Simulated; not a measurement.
System: PbS, space group Fm-3m (No. 225).

The given structure:
```yaml
crystal:
  lattice:
    - [-2.96713, -2.96713, 0.00000]
    - [2.96713, -2.96713, 0.00000]
    - [0.00000, 0.00000, 11.86853]
  atoms:
    - { symbol: Pb, position: [0.50000, 0.50000, 0.12500] }
    - { symbol: Pb, position: [0.00000, 0.00000, 0.37500] }
    - { symbol: Pb, position: [0.50000, 0.50000, 0.62500] }
    - { symbol: Pb, position: [0.00000, 0.00000, 0.87500] }
    - { symbol: S, position: [0.00000, 0.00000, 0.12500] }
    - { symbol: S, position: [0.50000, 0.50000, 0.37500] }
    - { symbol: S, position: [0.00000, 0.00000, 0.62500] }
    - { symbol: S, position: [0.50000, 0.50000, 0.87500] }
```

Calculation: rigid opening of a crystal across a plane by lengthening cell vector c along the normal, one cut a cell, unrelaxed, by plane-wave density functional theory with PAW datasets, free energies less that of the undisturbed cell; scalar-relativistic. Level: PBE with D3(BJ), no spin polarisation.

- wave cutoff: 420 eV
- k mesh: 8×8×3
- occupations: Gaussian
- smearing width: 0.03 eV
- k shift: (0, 0, 0) (mesh steps)
- start: relaxed
- height of the cut: 0 (fraction of cell vector c)

Describe the result: the separation energy, traction and gap on the k mesh against opening. The opening takes the values −0.30, −0.15, 0.00, 0.25, 0.50, 0.75, 1.00, 1.50, 2.00, 3.00, 4.50, 6.00 Å.

The energy levels off at about 892 mJ/m², the work of separating the two rigid halves, or 446 mJ/m² for each new face on average. The energy rises on both sides of the starting structure, which is therefore the lowest of these points. The separation energy is 222.9 mJ/m² at opening −0.30 Å and 891.7 mJ/m² at 6.00 Å; the lowest computed point is at opening 0.00 Å (0.0 mJ/m²). The traction goes from −18.31 GPa at opening −0.30 Å to 0.09 GPa at 6.00 Å, not monotonically, with a high of 5.43 GPa at 0.50 Å. The gap on the k mesh stays open and runs from 0.360 eV at opening −0.30 Å to 1.064 eV at 6.00 Å, with its least value, 0.336 eV, at −0.15 Å.

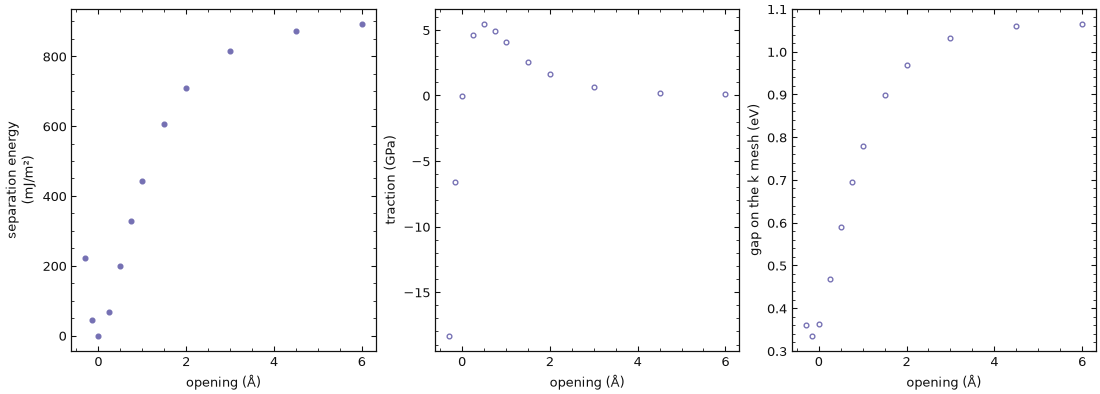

Limits of the calculation: odd k mesh can miss points on the zone edge.

Timing: 12 of the runs behind this (PBE+D3(BJ) single point; inputs of 8 atoms) took 5.9 to 12 s of wall time each (median 7.9 s), on 2 threads of Intel Xeon at 2.8 GHz (Skylake/Cascade Lake). Launch command: `dft run input.yaml --threads 2 --pin off --max-ram 5120MiB --backend cpu --events-out ev --progress --plain --runs-dir out`. The hosts were shared, and the program was a development build.
